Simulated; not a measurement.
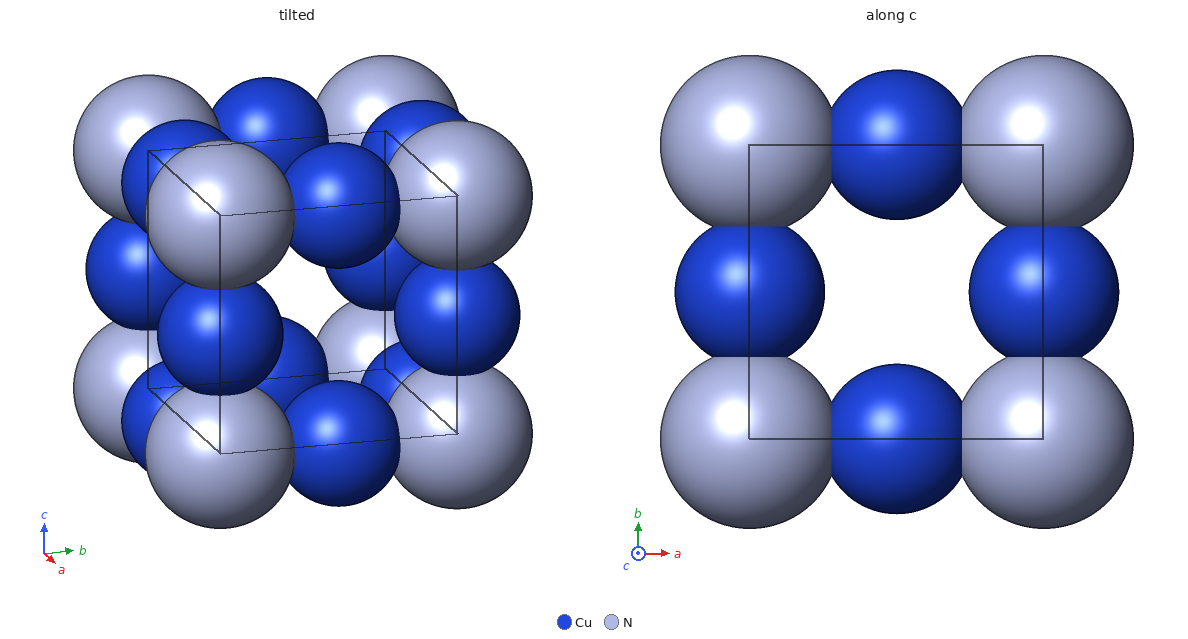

The image is a space-filling drawing of a crystal, viewed slightly off an axis and along the c axis. The wireframe shows the conventional unit cell.

Cu3N, ReO₃ type, space group Pm-3m (No. 221), a = 3.789 Å, b = 3.789 Å, c = 3.789 Å, α = 90.00°, β = 90.00°, γ = 90.00°. Origin of the cell: a structure as deposited in the Crystallography Open Database. Earlier steps of the study may have refined or changed the cell and positions. It was run through an electronic-structure code as a DFT input.

This one geometry was computed with an electronic-structure code (DFT, plane waves, PAW) at five levels of theory: PBE, r2SCAN, HSE06, PBE0 and LDA. It was relaxed beforehand with r2SCAN.

**Which level gives the highest pressure at this volume, and what does that say about its equilibrium volume?**

Highest: PBE (3.9 GPa), which points to the largest equilibrium volume. Lowest, with the smallest volume: LDA (-7.0 GPa). Levels within 0.5 GPa of each other can't be told apart.

**How does the band gap change with the level of theory?**

PBE: a gap of 0.12 eV, indirect; LDA: a gap of 0.14 eV, indirect; r2SCAN: a gap of 0.23 eV, indirect; HSE06: a gap of 0.88 eV, indirect; PBE0: a gap of 1.54 eV, indirect.

**Collect the results in a table.**

| level | cutoff (eV) | k-mesh of the run's cell | gap (eV) | pressure (GPa) |
| --- | --- | --- | --- | --- |
| PBE | 420 | 6×6×6 | 0.12 | 3.9 |
| r2SCAN | 500 | 6×6×6 | 0.23 | 0.0 |
| HSE06 | 420 | 4×4×4 | 0.88 | 3.3 |
| PBE0 | 420 | 4×4×4 | 1.54 | 3.3 |
| LDA | 420 | 6×6×6 | 0.14 | -7.0 |

Gaps are taken on the k-mesh, the band path or extra points of each run.

Wall-clock times with 4 atoms in the input: LDA single point, 1.7 s; PBE band structure, 3 s; r2SCAN single point, 4.5 s; PBE0 single point, 45 s; HSE06 single point, 45 s. They ran on 2 threads (processor not recorded). Launch command: `dft run input.yaml --threads 2 --pin off --max-ram 2211MiB --backend cpu --events-out ev --progress --plain --runs-dir out`. This isn't a like-for-like benchmark. The program was a development build.
